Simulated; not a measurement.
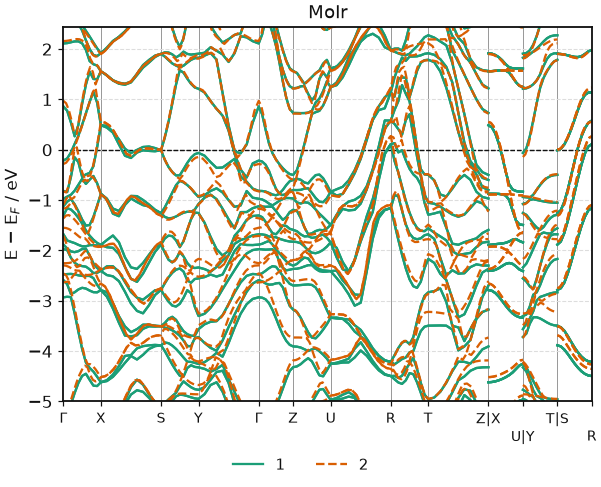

Band structures of MoIr, space group Pmma (No. 51), 4 atoms in the cell, by two methods on the same cell. Each is counted from its own Fermi level.

> Which curve is which? The methods: PBE+SOC, LDA.

1 is PBE+SOC; 2 is LDA. PBE+SOC gives a metal and LDA gives a metal. Spin-orbit coupling splits levels that are degenerate without it.

Settings. PBE+SOC: DFT PBE, spin-orbit coupling, plane waves, PAW, 10×16×10 k mesh, 420 eV cutoff, Gaussian smearing of 0.1 eV. LDA: DFT LDA, scalar-relativistic, plane waves, PAW, no spin polarisation, 10×16×10 k mesh, 420 eV cutoff, Gaussian smearing of 0.1 eV.

Wall times with 4 atoms in the input: LDA single point, 1.9 min; PBE single point with spin-orbit coupling, 6.8 min. They ran on one thread (processor not recorded). This isn't a like-for-like benchmark. The program was a development build.
